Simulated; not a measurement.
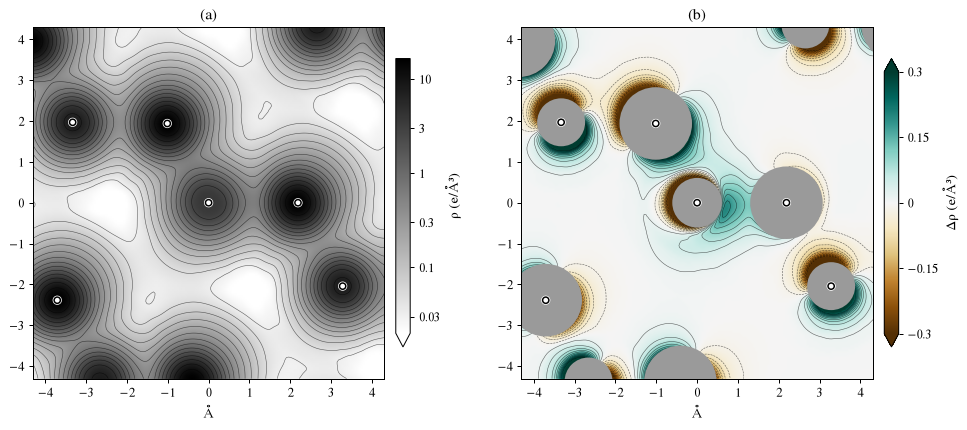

A point defect in SnO, in a 64-site supercell (relaxed): (a) valence pseudo-density and (b) its difference from the perfect crystal, on a plane through the defect site (centre) and two of its neighbours; periodic copies of the defect may show near the edges. Circles mark nuclei; grey discs cover the cores in (b).

Host space group Cmce; k mesh 1×1×1 (Γ alone, too coarse to place levels well against the band edges), Gaussian smearing of 0.05 eV; spin-polarised. The host cell comes from a database of computed structures, not from a measurement. The defect started at one place with small seeded moments; other sites and spin states weren't tried.

Method: DFT PBE, scalar-relativistic, plane waves, PAW.

### Which defect is it: interstitial Li, a tin vacancy or N on an oxygen site?

N on an oxygen site: the site holds an atom whose density differs from that of its host twins. Counted by group (filled d shells left out), the cell holds 1 valence electron fewer than the perfect one, and no moment. The electron count is odd, yet no moment remains: both spins share partly filled bands (by smearing, or filled at some k-points only), which isn't shown to be the ground state.

Cost: 3 timed runs behind this (inputs of 64 atoms) needed 5.8 to 87 s of wall time each, on 8 threads of Arm Neoverse V2. Launch command: `dft run input.yaml --threads 8 --pin off --max-ram 16384MiB --backend cpu --events-out ev --progress --plain --runs-dir out`. The machines were shared, so the times are rough. The program was a development build.
